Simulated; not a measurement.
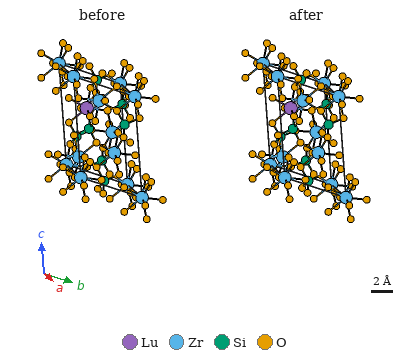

The structure of a defect cell of composition LuZr₅Si₆O₂₄ before (left) and after (right) a relaxation, at one scale.

A ball-and-stick model of the cell of the calculation, seen slightly off an axis.

The calculation used an electronic-structure code, DFT PBE, scalar-relativistic, plane waves, PAW. (plane-wave cutoff 420 eV; k-point mesh 2 × 2 × 2; occupations gaussian; smearing width 0.02 eV; collinear spin; atoms relaxed in a fixed cell; force threshold 0.03 eV/Å; at most 40 steps)

### Summarise the run.

The energy falls by 0.263 eV per cell of the calculation in 3 accepted moves (4 points after the start). The largest force component goes from 1.3 to 0.027 eV/Å. 1 step only repeated the SCF at the same geometry. The largest moves, 0.091 Å, are those of O atoms. By element the largest moves are O 0.091 Å, Si 0.020 Å, Zr 0.007 Å. Lu stays in place. The cell doesn't change. Among the contacts that change: Lu–O 2.283 → 2.373 Å, Lu–O 2.153 → 2.180 Å, O–Zr 2.283 → 2.306 Å, O–Zr 2.283 → 2.264 Å. Among the angles between lasting bonds that change: Zr–O–Si 149.7° → 154.8°, O–Si–O 97.0° → 102.1°, Lu–O–Zr 111.3° → 108.4°.

Limits of the set-up: the k-point mesh is coarse for a cell with partly filled bands; the periodic images lie only 6.7 Å apart, so the values are limited by the cell's size.

Run time: the PBE relaxation behind this (36 atoms in its input) took 66 s of wall time on 8 threads of Arm Neoverse V1, with a peak memory of 2.3 GiB. Launch command: `dft run input.yaml --threads 8 --pin off --max-ram 16384MiB --backend cpu --events-out ev --progress --plain --runs-dir out`. The host was shared, and the program was a development build.
